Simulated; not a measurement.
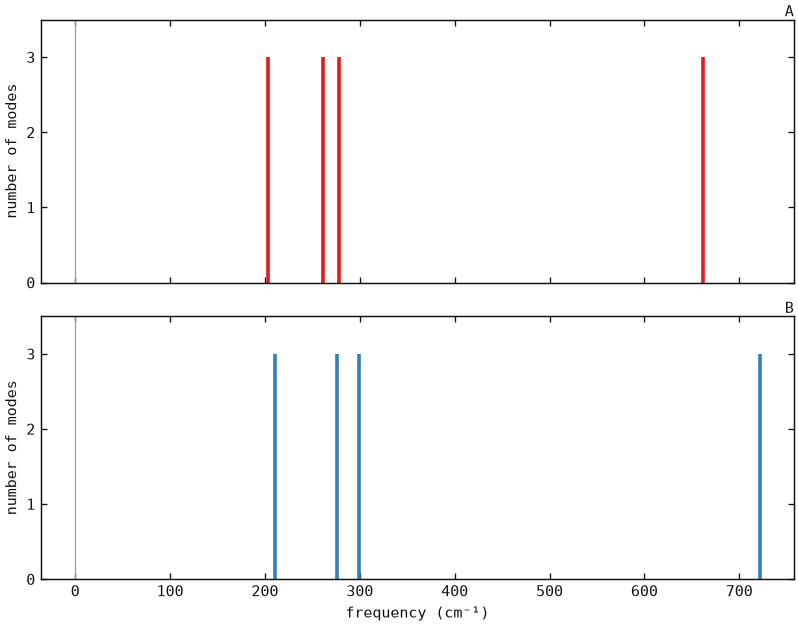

The figure compares two calculations of the zone-centre optical phonon frequencies (the three acoustic modes are left out). The first is for Ti₃AlN, space group Pm-3m (No. 221).

Starting cell:
```cif
data_structure
_symmetry_space_group_name_H-M 'P 1'
_symmetry_Int_Tables_number 1
_cell_length_a 4.0225
_cell_length_b 4.0225
_cell_length_c 4.0225
_cell_angle_alpha 90.000
_cell_angle_beta 90.000
_cell_angle_gamma 90.000
_cell_volume 65.09
loop_
_atom_site_label
_atom_site_type_symbol
_atom_site_fract_x
_atom_site_fract_y
_atom_site_fract_z
_atom_site_occupancy
Ti1 Ti 0.50000 0.00000 0.50000 1
Ti2 Ti 0.50000 0.50000 0.00000 1
Ti3 Ti 0.00000 0.50000 0.50000 1
Al1 Al 0.00000 0.00000 0.00000 1
N1 N 0.50000 0.50000 0.50000 1
```

Computed with an electronic-structure code: harmonic phonon frequencies at the zone centre with atoms at rest in the given cell, without the long-range term of polar modes, the three translations left out, imaginary frequencies are negative; plane waves with PAW datasets, Γ-centred k mesh. Level: PBE, no spin polarisation.

- wave cutoff: 420 eV
- k mesh: 10×10×10
- occupations: Fermi–Dirac
- smearing width: 0.15 eV
- pressure: 15 GPa
- phonon method: linear response

In the second, the cell is expanded by 5.2 % in volume, to 13.69 Å³/atom, with shape and atoms relaxed (pressure 5 GPa against 15).

Which of A and B is the second calculation, and what did the change do?

Answer. A. The highest mode falls from 721.4 to 661.6 cm⁻¹ (−8.3 %) and the lowest optical mode falls from 211.0 to 203.2 cm⁻¹ (−3.7 %). The shift of the highest mode amounts to a Grüneisen parameter of 1.72.

For both, limits of the calculation: metal sensitive to the k mesh.

Run times: two timed runs behind this (PBE phonon) took 54 s of wall time each, on 2 threads of Intel Xeon 6975P-C (Granite Rapids). Launch command: `dft run input.yaml --threads 2 --pin off --max-ram 7168MiB --backend cpu --events-out ev --progress --plain --runs-dir out`. The hosts were shared, so the times are rough. The program was a development build.
